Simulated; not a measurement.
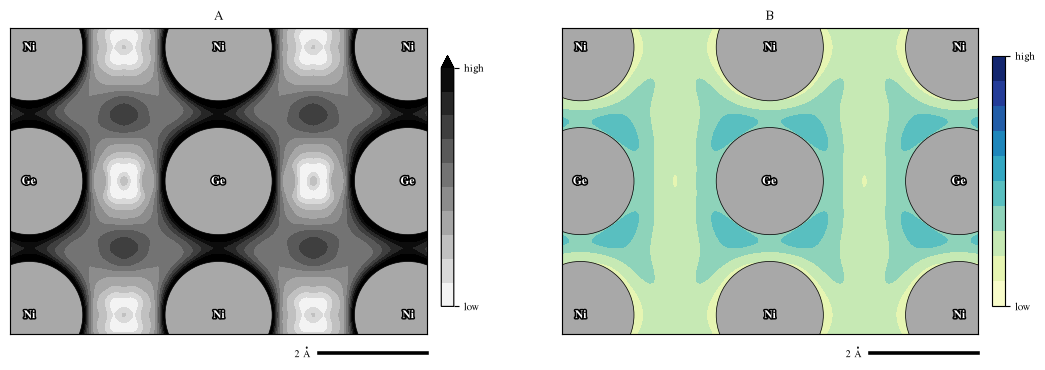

Ni3Ge: 2 fields on the (110) plane of the conventional cell, with unlabelled colour scales. Grey discs cover the atomic cores.

Space group Pm-3m; a cell that goes back to a database of computed crystals (as listed there, or changed since), not necessarily the ambient phase; computed pressure about 4 GPa in this cell; the program warned that a starting moment wasn't kept; spin-polarised, but the moments vanished.

The calculation used Kohn-Sham DFT of a periodic cell, PBEsol, built-in PAW.

Q: Match the panels to the quantities (electron localisation function and valence pseudo-density).

A: Panel A: valence pseudo-density. Panel B: electron localisation function. From the grid: Ni–Ge (2.48 Å): ρ is about 0.37 e/Å³ halfway; the ELF is about 0.35 at the midpoint.

Time and hardware: a run of the PBEsol single point behind this (4 atoms in its input) took 9.1 s on one thread of Intel Xeon at 2.3 GHz, with a peak memory of 0.5 GiB. The host was shared, so the time is rough. The program was a development build.
